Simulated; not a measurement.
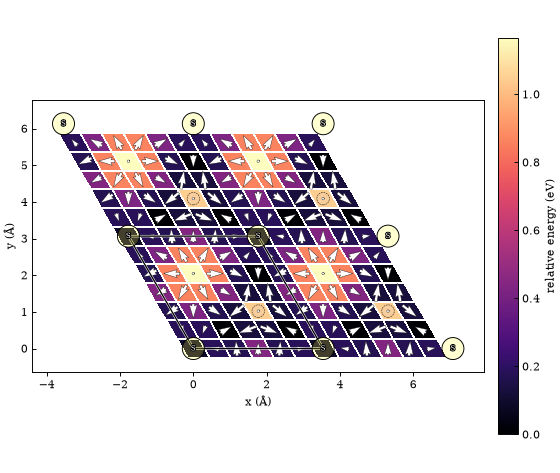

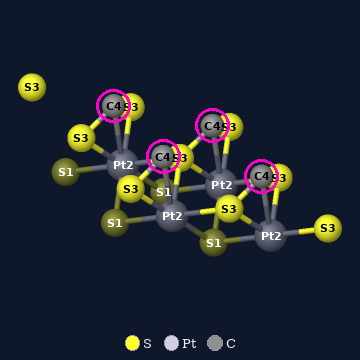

Energy landscape of C on a two-dimensional sheet of PtS₂ (1T type) (3 atoms of substrate and one adsorbate in a 1 × 1 cell). C is moved over the surface cell; relaxed at each place: the height of the adsorbate's atoms; substrate rigid; the origin of the map has the adsorbate above S3. Places are given modulo a cell vector. The map is drawn in real space over the plane of the surface. Grid: 6 × 6 points; 10 points were computed and 26 follow by symmetry. Energies are in eV, from the lowest grid point. Energies and slopes of some neighbouring points disagree (a jump in structure or state, or too coarse a mesh). The magnetic moment jumps between some neighbouring points. With one adsorbate in each 1 × 1 cell, its nearest image is 3.5 Å away, so neighbouring adsorbates interact. Level of theory: DFT PBE+D3(BJ), scalar-relativistic, plane waves, PAW. Settings: cutoff 420 eV, k-mesh 9×9×1, gaussian smearing 0.05 eV, spin-polarised.

Drawn: one coloured cell a grid point, arrows along the force (downhill), their lengths compressed, labelled circles for the atoms of the top layer and small ones for the second layer, the outline of one cell of the 2 × 2 shown. The second picture is the structure at the lowest point; rings mark the moved atoms.

Q: Describe this landscape.

A: The lowest grid point is at (2/6, 1/6) of the cell vectors [nearest 1 S at 1.60 Å]. The same energy is found at (5/6, 1/6) of the cell vectors [nearest 1 S at 1.60 Å]; (5/6, 4/6) of the cell vectors [nearest 1 S at 1.60 Å]. The highest grid point, a threefold hollow over a third-layer S atom, (2/6, 4/6) of the cell vectors, lies 1.17 eV above the lowest. At the lowest point the adsorbate has 1 S at 1.60 Å as nearest neighbours, at the highest 3 S at 2.16 Å. Its relaxed height above the top atom is 1.23 Å at the lowest and 0.70 Å at the highest point.

The values on the grid:

| second ↓, first → | 0/6 | 1/6 | 2/6 | 3/6 | 4/6 | 5/6 |
| --- | --- | --- | --- | --- | --- | --- |
| 5/6 | 0.18 | 0.43 | 0.86 | 0.86 | 0.43 | 0.18 |
| 4/6 | 0.17 | 0.86 | 1.17 | 0.86 | 0.17 | 0.00 |
| 3/6 | 0.44 | 0.86 | 0.86 | 0.44 | 0.13 | 0.13 |
| 2/6 | 0.17 | 0.43 | 0.17 | 0.13 | 1.04 | 0.13 |
| 1/6 | 0.18 | 0.18 | 0.00 | 0.13 | 0.13 | 0.00 |
| 0/6 | 0.09 | 0.18 | 0.17 | 0.44 | 0.17 | 0.18 |

Time for the 10 points that were run: 61 min on 1 thread of Arm Neoverse N1 (shared host).

PAW datasets: the set soft_1.
